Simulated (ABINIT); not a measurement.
## Geometry relaxation of HgF₂ (part 1 of 2)

The run: geometry relaxation of HgF₂ (Fm-3m, 3 atoms in the cell). Method and program: Kohn-Sham DFT of a periodic cell, PBEsol, PseudoDojo NC SR PBEsol v0.4.1 standard, no spin polarisation (ABINIT 10.8.3).

The structure derives from an entry of the Crystallography Open Database.

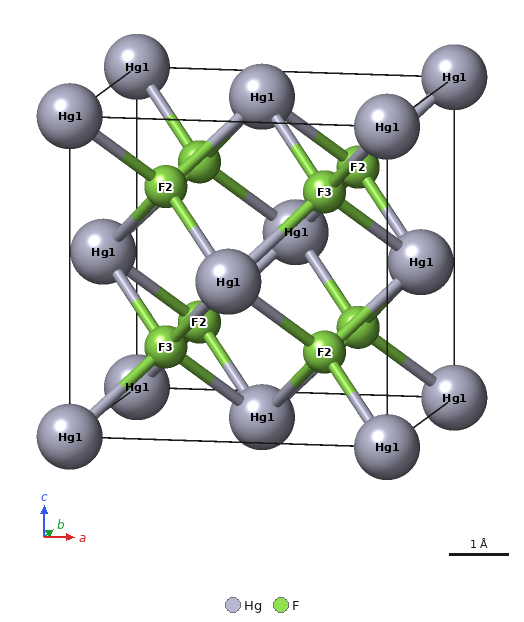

Fig. 1: The input geometry (ball-and-stick view of the cell 4 times as large as that of the calculation, set on its symmetry axes, seen slightly off an axis; atoms are numbered from 1 in the order of the input).

## Input file
```
# Pseudopotentials
pp_dirpath "./"
pseudos "Hg.upf, F.upf"

# Structure
acell 3*1.0
rprim
     0.0000000000     5.2345413652     5.2345413652
     5.2345413652     0.0000000000     5.2345413652
     5.2345413652     5.2345413652     0.0000000000
ntypat 2
znucl 80 9
natom 3
typat 1 2 2
chkprim 0
chksymtnons 0
tolsym 1.0e-6
xred
            0.0            0.0            0.0
            3/4            3/4            3/4
            1/4            1/4            1/4

# Plane-wave basis
ecut 42.0
ecutsm 0.5

# k points
kptopt 1
ngkpt 6 6 6
nshiftk 1
shiftk 0.0 0.0 0.0

# Exchange and correlation
ixc -116133

# Bands and occupations
nband 21
occopt 3
tsmear 0.05 eV

# SCF cycle
nstep 80
tolvrs 1.0e-12

# Output
iomode 3
prteig 0
prtebands 0
prtwf 0
prtden 0

# Relaxation
ionmov 2
optcell 2
ntime 50
tolmxf 2.0e-5
dilatmx 1.08
```

Run as:
```bash
abinit run.abi > log 2>&1
```

## What the program printed
```
.Version 10.8.3 of ABINIT
 Symmetries : space group Fm -3 m (#225); Bravais cF (face-center cubic)
================================================================================
 Values of the parameters that define the memory need of the present run
     intxc =       0    ionmov =       2      iscf =       7    lmnmax =       7
     lnmax =       7     mgfft =      48  mpssoang =       4    mqgrid =    3001
     natom =       3  nloc_mem =       1    nspden =       1   nspinor =       1
    nsppol =       1      nsym =      48    n1xccc =    2501    ntypat =       2
    occopt =       3   xclevel =       2
       mpw =        4711          nfft =      110592          nkpt =          16
================================================================================
================================================================================

--------------------------------------------------------------------------------
------------- Echo of variables that govern the present computation ------------
--------------------------------------------------------------------------------
 -outvars: echo values of preprocessed input variables --------
            acell      1.0000000000E+00  1.0000000000E+00  1.0000000000E+00 Bohr
              amu      2.00590000E+02  1.89984032E+01
          chkprim           0
      chksymtnons           0
          dilatmx      1.08000000E+00
             ecut      4.20000000E+01 Hartree
           ecutsm      5.00000000E-01 Hartree
           ionmov           2
              ixc     -116133
         kptrlatt        6    0    0      0    6    0      0    0    6
          kptrlen      4.44165563E+01
            natom           3
            nband          21
            ngfft          48      48      48
             nkpt          16
            nstep          80
             nsym          48
            ntime          50
           ntypat           2
           occopt           3
          optcell           2
           prtden           0
        prtebands           0
           prteig           0
            prtwf           0
            rprim      0.0000000000E+00  5.2345413652E+00  5.2345413652E+00
                       5.2345413652E+00  0.0000000000E+00  5.2345413652E+00
                       5.2345413652E+00  5.2345413652E+00  0.0000000000E+00
          spgroup         225
           tolmxf      2.00000000E-05
           tolsym      1.00000000E-06
           tolvrs      1.00000000E-12
           tsmear      1.83746611E-03 Hartree
            typat      1  2  2
           xangst      0.0000000000E+00  0.0000000000E+00  0.0000000000E+00
                       4.1549999972E+00  4.1549999972E+00  4.1549999972E+00
                       1.3849999991E+00  1.3849999991E+00  1.3849999991E+00
            xcart      0.0000000000E+00  0.0000000000E+00  0.0000000000E+00
                       7.8518120478E+00  7.8518120478E+00  7.8518120478E+00
                       2.6172706826E+00  2.6172706826E+00  2.6172706826E+00
             xred      0.0000000000E+00  0.0000000000E+00  0.0000000000E+00
                       7.5000000000E-01  7.5000000000E-01  7.5000000000E-01
                       2.5000000000E-01  2.5000000000E-01  2.5000000000E-01
            znucl       80.00000    9.00000

================================================================================

 chkinp: Checking input parameters for consistency.

================================================================================
== DATASET  1 ==================================================================

--- !DatasetInfo
iteration_state: {dtset: 1, }
dimensions: {natom: 3, nkpt: 16, mband: 21, nsppol: 1, nspinor: 1, nspden: 1, mpw: 4711, }
cutoff_energies: {ecut:  42.0, pawecutdg:  -1.0, }
electrons: {nelect:   3.40000000E+01, charge:   0.00000000E+00, occopt:   3.00000000E+00, tsmear:   1.83746611E-03, }
meta: {optdriver: 0, ionmov: 2, optcell: 2, iscf: 7, paral_kgb: 0, }
...

 Real(R)+Recip(G) space primitive vectors, cartesian coordinates (Bohr,Bohr^-1):
 R(1)=  0.0000000  5.2345414  5.2345414  G(1)= -0.0955194  0.0955194  0.0955194
 R(2)=  5.2345414  0.0000000  5.2345414  G(2)=  0.0955194 -0.0955194  0.0955194
 R(3)=  5.2345414  5.2345414  0.0000000  G(3)=  0.0955194  0.0955194 -0.0955194
 Unit cell volume ucvol=  2.8685730E+02 bohr^3
 Angles (23,13,12)=  6.00000000E+01  6.00000000E+01  6.00000000E+01 degrees

 getcut: wavevector=  0.0000  0.0000  0.0000  ngfft=  48  48  48
         ecut(hartree)=     48.989   => boxcut(ratio)=   2.05795

--- Pseudopotential description ------------------------------------------------
- pspini: atom type   1  psp file is ./Hg.upf
  80.00000  20.00000  180301                  znucl, zion, pspdat
12 -116133 3 -1 1246                          pspcod,pspxc,lmax,lloc,mmax
     nproj     2     2     2     1

- pspini: atom type   2  psp file is ./F.upf
   9.00000   7.00000  180301                  znucl, zion, pspdat
12 -116133 2 -1 832                           pspcod,pspxc,lmax,lloc,mmax
     nproj     2     2     1     0

   1.37092275E+03                                ecore*ucvol(ha*bohr**3)
--------------------------------------------------------------------------------

================================================================================

=== [ionmov= 2] Broyden-Fletcher-Goldfarb-Shanno method (forces)
================================================================================

--- Iteration: ( 1/50) Internal Cycle: (1/1)
--------------------------------------------------------------------------------

---SELF-CONSISTENT-FIELD CONVERGENCE--------------------------------------------

--- !BeginCycle
iteration_state: {dtset: 1, itime: 1, icycle: 1, }
solver: {iscf: 7, nstep: 80, nline: 4, wfoptalg: 0, }
tolerances: {tolvrs: 1.00E-12, }
...

     iter   Etot(hartree)      deltaE(h)  residm     vres2
 ETOT  1  -215.40344659306    -2.154E+02 2.071E-01 7.095E+02
 ETOT  2  -215.48080311642    -7.736E-02 1.954E-02 8.707E+02
 ETOT  3  -215.65127314167    -1.705E-01 2.960E-03 2.152E+01
 ETOT  4  -215.65432796192    -3.055E-03 1.042E-03 4.025E-01
 ETOT  5  -215.65436584895    -3.789E-05 6.849E-04 1.633E-01
 ETOT  6  -215.65437493995    -9.091E-06 3.194E-03 2.748E-03
 ETOT  7  -215.65437506895    -1.290E-07 2.427E-04 2.878E-04
 ETOT  8  -215.65437507913    -1.018E-08 9.221E-04 1.515E-05
 ETOT  9  -215.65437508019    -1.061E-09 4.817E-05 2.468E-07
 ETOT 10  -215.65437508023    -4.553E-11 1.711E-04 6.869E-10
 ETOT 11  -215.65437508022     1.299E-11 8.661E-06 4.646E-12
 ETOT 12  -215.65437508021     1.296E-11 2.976E-05 5.477E-15

 At SCF step   12       vres2   =  5.48E-15 < tolvrs=  1.00E-12 =>converged.

 Cartesian components of stress tensor (hartree/bohr^3)
  sigma(1 1)=  1.31884119E-05  sigma(3 2)=  0.00000000E+00
  sigma(2 2)=  1.31884119E-05  sigma(3 1)=  0.00000000E+00
  sigma(3 3)=  1.31884119E-05  sigma(2 1)=  0.00000000E+00

--- !ResultsGS
iteration_state: {dtset: 1, itime: 1, icycle: 1, }
comment   : Summary of ground state results
lattice_vectors:
- [  0.0000000,   5.2345414,   5.2345414, ]
- [  5.2345414,   0.0000000,   5.2345414, ]
- [  5.2345414,   5.2345414,   0.0000000, ]
lattice_lengths: [   7.40276,    7.40276,    7.40276, ]
lattice_angles: [ 60.000,  60.000,  60.000, ] # degrees, (23, 13, 12)
lattice_volume:   2.8685730E+02
convergence: {deltae:  1.296E-11, res2:  5.477E-15, residm:  2.976E-05, diffor: null, }
etotal    :  -2.15654375E+02
entropy   :   0.00000000E+00
fermie    :   1.28523177E-01
cartesian_stress_tensor: # hartree/bohr^3
- [  1.31884119E-05,   0.00000000E+00,   0.00000000E+00, ]
- [  0.00000000E+00,   1.31884119E-05,   0.00000000E+00, ]
- [  0.00000000E+00,   0.00000000E+00,   1.31884119E-05, ]
pressure_GPa:  -3.8802E-01
xred      :
- [  0.0000E+00,   0.0000E+00,   0.0000E+00, Hg]
- [  7.5000E-01,   7.5000E-01,   7.5000E-01,  F]
- [  2.5000E-01,   2.5000E-01,   2.5000E-01,  F]
cartesian_forces: # hartree/bohr
- [ -0.00000000E+00,  -0.00000000E+00,  -0.00000000E+00, ]
- [ -1.54319836E-28,   1.02879891E-28,  -5.14399455E-29, ]
- [  1.54319836E-28,  -1.02879891E-28,   5.14399455E-29, ]
force_length_stats: {min:   0.00000000E+00, max:   1.92470652E-28, mean:   1.28313768E-28, }
...

 Integrated electronic density in atomic spheres:
 ------------------------------------------------
 Atom  Sphere_radius  Integrated_density
    1        2.00000         16.49769314
    2        2.00000          6.96503794
    3        2.00000          6.96503794

---OUTPUT-----------------------------------------------------------------------

 Cartesian coordinates (xcart) [bohr]
  0.00000000000000E+00  0.00000000000000E+00  0.00000000000000E+00
  7.85181204780000E+00  7.85181204780000E+00  7.85181204780000E+00
  2.61727068260000E+00  2.61727068260000E+00  2.61727068260000E+00
 Reduced coordinates (xred)
  0.00000000000000E+00  0.00000000000000E+00  0.00000000000000E+00
  7.50000000000000E-01  7.50000000000000E-01  7.50000000000000E-01
  2.50000000000000E-01  2.50000000000000E-01  2.50000000000000E-01
 Cartesian forces (fcart) [Ha/bohr]; max,rms= 1.54320E-28 9.07315E-29 (free atoms)
 -0.00000000000000E+00 -0.00000000000000E+00 -0.00000000000000E+00
 -1.54319836369361E-28  1.02879890912907E-28 -5.14399454564537E-29
  1.54319836369361E-28 -1.02879890912907E-28  5.14399454564537E-29
 Gradient of E wrt nuclear positions in reduced coordinates (gred)
  0.00000000000000E+00  0.00000000000000E+00  0.00000000000000E+00
 -2.69264522315439E-28  1.07705808926175E-27  2.69264522315439E-28
  2.69264522315439E-28 -1.07705808926175E-27 -2.69264522315439E-28
 Scale of Primitive Cell (acell) [bohr]
  1.00000000000000E+00  1.00000000000000E+00  1.00000000000000E+00
 Real space primitive translations (rprimd) [bohr]
  0.00000000000000E+00  5.23454136520000E+00  5.23454136520000E+00
  5.23454136520000E+00  0.00000000000000E+00  5.23454136520000E+00
  5.23454136520000E+00  5.23454136520000E+00  0.00000000000000E+00
 Unitary Cell Volume (ucvol) [Bohr^3]=  2.86857298417450E+02
 Angles (23,13,12)= [degrees]
  6.00000000000000E+01  6.00000000000000E+01  6.00000000000000E+01
 Lengths [Bohr]
  7.40275939146882E+00  7.40275939146882E+00  7.40275939146882E+00
 Stress tensor in cartesian coordinates (strten) [Ha/bohr^3]
  1.31884119201550E-05  0.00000000000000E+00  0.00000000000000E+00
  0.00000000000000E+00  1.31884119201550E-05  0.00000000000000E+00
  0.00000000000000E+00  0.00000000000000E+00  1.31884119201550E-05
 Total energy (etotal) [Ha]= -2.15654375080206E+02

--- Iteration: ( 2/50) Internal Cycle: (1/1)
--------------------------------------------------------------------------------

---SELF-CONSISTENT-FIELD CONVERGENCE--------------------------------------------

--- !BeginCycle
iteration_state: {dtset: 1, itime: 2, icycle: 1, }
solver: {iscf: 7, nstep: 80, nline: 4, wfoptalg: 0, }
tolerances: {tolvrs: 1.00E-12, }
...

     iter   Etot(hartree)      deltaE(h)  residm     vres2
 ETOT  1  -215.65432152059    -2.157E+02 1.217E-05 5.799E-01
 ETOT  2  -215.65435367010    -3.215E-05 1.621E-06 1.007E-01
 ETOT  3  -215.65437188907    -1.822E-05 7.739E-07 3.992E-02
 ETOT  4  -215.65437840562    -6.517E-06 1.837E-07 6.791E-03
 ETOT  5  -215.65437886509    -4.595E-07 4.966E-08 2.996E-04
 ETOT  6  -215.65437888828    -2.318E-08 4.819E-08 1.642E-06
 ETOT  7  -215.65437888839    -1.149E-10 2.804E-09 2.918E-08
 ETOT  8  -215.65437888840    -3.183E-12 1.032E-08 7.678E-11
 ETOT  9  -215.65437888840     1.222E-12 5.977E-10 5.600E-13

 At SCF step    9       vres2   =  5.60E-13 < tolvrs=  1.00E-12 =>converged.

 Cartesian components of stress tensor (hartree/bohr^3)
  sigma(1 1)=  9.14698314E-06  sigma(3 2)=  0.00000000E+00
  sigma(2 2)=  9.14698314E-06  sigma(3 1)=  0.00000000E+00
  sigma(3 3)=  9.14698314E-06  sigma(2 1)=  0.00000000E+00
```

Run time: the PBEsol cell relaxation behind this (3 atoms in its input) took 2.8 min (wall time) on one thread of Arm Neoverse V1. The host was shared, so the time is rough.
